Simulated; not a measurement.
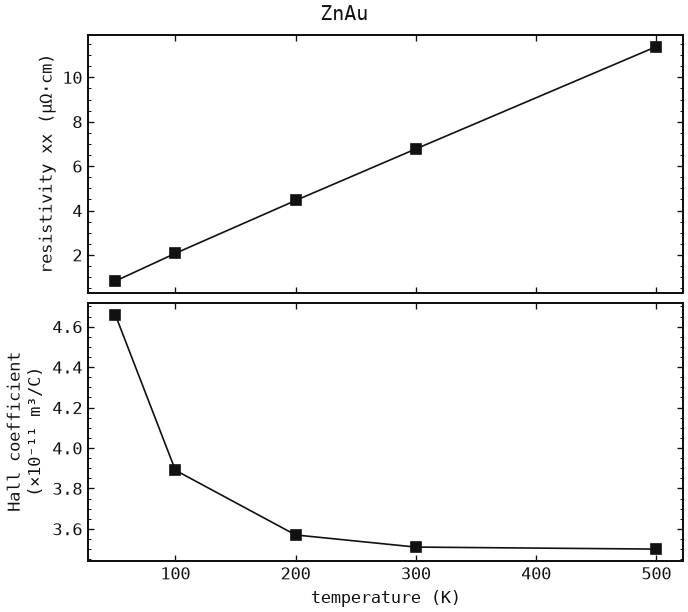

The plot gives the computed resistivity xx and Hall coefficient against temperature for ZnAu, space group Pm-3m (No. 221).

Cell as given: a = 3.128 Å, b = 3.128 Å, c = 3.128 Å, α = 90.00°, β = 90.00°, γ = 90.00°; 2 atoms.

Computed with an electronic-structure code: plane-wave density functional theory, PAW datasets, Methfessel-Paxton smearing 0.2 eV: resistivity and Hall coefficient from the Boltzmann equation with scattering by harmonic phonons alone, displaced supercell. Level: PBEsol, no spin polarisation.

- PAW set: soft_2
- wave cutoff: 420 eV
- k mesh: 12×12×12
- supercell: (2, 2, 2)
- fine mesh: 24×24×24

The resistivity zz equals the resistivity xx.

Read off the course of the resistivity xx.

Answer. It rises from 0.8 μΩ·cm at temperature 50 K to 11.4 μΩ·cm at 500 K.

Read off the course of the Hall coefficient.

Answer. It falls from 4.66 ×10⁻¹¹ m³/C at temperature 50 K to 3.50 ×10⁻¹¹ m³/C at 500 K.

Caveats: no spin-orbit coupling, which matters for these elements; not converged in the fine mesh; small supercell, couplings not converged in it.

The computed values:

```csv
temperature (K),resistivity xx (μΩ·cm),Hall coefficient (×10⁻¹¹ m³/C)
50,0.8,4.66
100,2.1,3.89
200,4.5,3.57
300,6.8,3.51
500,11.4,3.50
```

The PBEsol phonon run behind this took 2.6 min of wall time on 8 threads of AMD EPYC 7571, with a peak memory of 3 GiB. The command was `dft run input.yaml --threads 8 --pin off --max-ram 15360MiB --backend cpu --events-out ev --progress --plain --runs-dir out`. The host was shared with other jobs. The program was a development build.
